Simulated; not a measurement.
System: ZrS₂, space group P-3m1 (No. 164).

Input of the run:
```
crystal:
  lattice:
    - [3.6273750713, 0.0, 0.0]
    - [-1.8136875357, 3.1413989608, 0.0]
    - [0.0, 0.0, 5.8874526944]
  atoms:
    - { symbol: Zr, position: [0.0, 0.0, 0.0] }
    - { symbol: S, position: [0.3333333333, 0.6666666667, 0.2468122995] }
    - { symbol: S, position: [0.6666666667, 0.3333333333, 0.7531877005] }
basis:
  ecutwfc: 420
kpoints:
  mp_grid: { grid: [12, 12, 6] }
hamiltonian:
  xc: pbesol
scf:
  occupations: { method: fixed }
output:
  eigenvalues: true
phonons:
  method: dfpt
  dielectric: true
  rigid_motions: translations
  eigenvectors: true
```

Launched with:
```bash
dft run input.yaml --threads 1 --pin off --max-ram 3072MiB --backend cpu --events-out ev --progress --plain --runs-dir out
```

Computed with an electronic-structure code: optical phonons of an insulator on the approach to the zone centre along x, y and z with the field of polar modes, imaginary frequencies are negative; plane waves with PAW datasets. Level: PBEsol, no spin polarisation.

wave cutoff 420 eV; k mesh 12×12×6; occupations fixed; pressure 0 GPa.

What does the calculation give for the polar optical modes, transverse and longitudinal, for each direction of approach to the zone centre?

Along x the polar lines lie at 159.2, 323.2, 324.4 cm⁻¹; along y the polar lines lie at 159.2, 323.2, 324.4 cm⁻¹; along z the polar lines lie at 159.2, 341.9 cm⁻¹ (lines above 2 % of the strongest).

```
at  frequency (cm⁻¹)  degeneracy  dipole strength ((D/Å)²/amu)
 x             159.2           1                            30
 x             250.0           2                             0
 x             312.5           1                             0
 x             323.2           1                          2.32
 x             324.4           1                            30
 y             159.2           1                            30
 y             250.0           2                             0
 y             312.5           1                             0
 y             323.2           1                          2.32
 y             324.4           1                            30
 z             159.2           2                            60
 z             250.0           2                             0
 z             312.5           1                             0
 z             341.9           1                          2.32
```

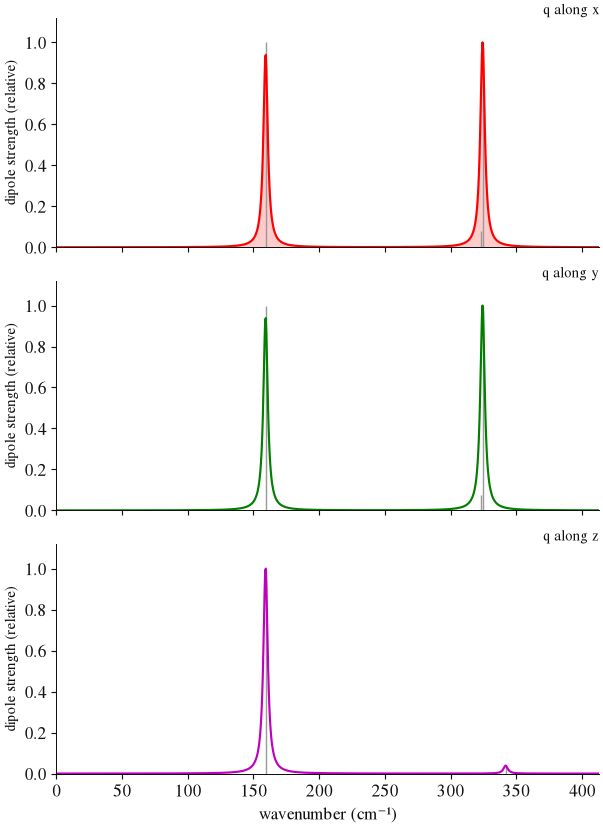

Lines are broadened by Lorentzians of 4 cm⁻¹ full width; each panel is scaled to its strongest line.

The PBEsol phonon run behind this took 1.9 min on one thread of AMD EPYC 9R45 (Zen 5), with a peak memory of 1.4 GiB. The host was shared, and the program was a development build.
